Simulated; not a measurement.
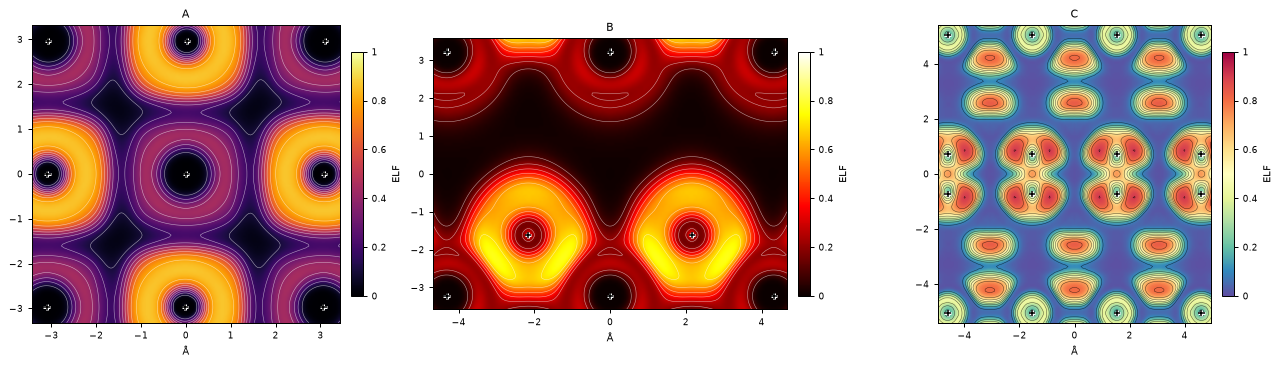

The electron localisation function of 3 systems, each on a plane through atoms (crosses mark nuclei in the plane).

Computed with an electronic-structure code, DFT, r2SCAN, plane waves, PAW.

System 1: PbS, the (11̄0) plane of the calculation cell. Space group C2/m; started from the measured structure prototype, which need not be the ambient phase; changed on purpose from its base cell (uniaxial z strain +3.7%).

```
Pb S
1.0
     2.95468   -2.96891    0.29932
     2.95468    2.96891    0.29932
    -0.58360    0.00000    6.14722
Pb S
2 2
Direct
  0.74998 0.74998 0.75000
  0.25002 0.25002 0.25000
  0.25008 0.25008 0.75003
  0.74992 0.74992 0.24997
```

System 2: MgO$_{2}$, the (100) plane of the conventional cell. Space group R-3m; a structure from a database of computed crystals, not necessarily the ambient phase; started from the database structure prototype, which need not be the ambient phase; changed on purpose from its base cell (hydrostatic strain -2.6%); computed pressure about 13 GPa in this cell.

```yaml
crystal:
  lattice:
    - [3.07614, 0.00000, 0.00000]
    - [-1.53807, 2.66402, 0.00000]
    - [0.00000, 0.00000, 10.11982]
  atoms:
    - { symbol: Mg, position: [0.00000, 0.00000, 0.00000] }
    - { symbol: Mg, position: [0.66667, 0.33333, 0.33333] }
    - { symbol: Mg, position: [0.33333, 0.66667, 0.66667] }
    - { symbol: O, position: [0.33333, 0.66667, 0.09515] }
    - { symbol: O, position: [0.00000, 0.00000, 0.42848] }
    - { symbol: O, position: [0.66667, 0.33333, 0.76182] }
    - { symbol: O, position: [0.33333, 0.66667, 0.23818] }
    - { symbol: O, position: [0.00000, 0.00000, 0.57152] }
    - { symbol: O, position: [0.66667, 0.33333, 0.90485] }
```

System 3: InAs, the (010) plane of the conventional cell. Space group I-4m2; started from the measured structure prototype, which need not be the ambient phase; changed on purpose from its base cell (uniaxial x strain +5.7%); computed pressure about −3 GPa in this cell.

```
In As
1.0
     0.00000    3.05459   -3.05459
     0.00000   -3.05459   -3.05459
    -6.45924    0.00000    0.00000
In As
2 2
Cartesian
  -3.2296 0.0000 -3.0546
  0.0000 0.0000 0.0000
  -4.8444 -1.5273 -1.5273
  -1.6148 1.5273 -1.5273
```

### Match each panel to its system.

Panel A is system 1, PbS: the plane holds Pb and S. Pb–S (2.97 Å): the ELF peaks at about 0.85 in the valence shell of S, 0.8 Å from its nucleus, and drops to about 0.20 between the two atoms. Panel B is system 3, InAs: the plane holds In and As. In–As (2.70 Å): the ELF peaks at about 0.75 between the atoms (a covalent bond). Panel C is system 2, MgO$_{2}$: the plane holds Mg and O. O–O (1.45 Å): the ELF peaks at about 0.75 between the atoms.

Timing: 3 timed runs behind this (r2SCAN single point; inputs of 2 to 4 atoms) needed 3.9 to 12 s of wall time each, on 4 threads of Arm Neoverse N1. Launch command: `dft run input.yaml --threads 4 --pin off --max-ram 3686MiB --backend cpu --events-out ev --progress --plain --runs-dir out`. The hosts were shared with other jobs. The program was a development build.
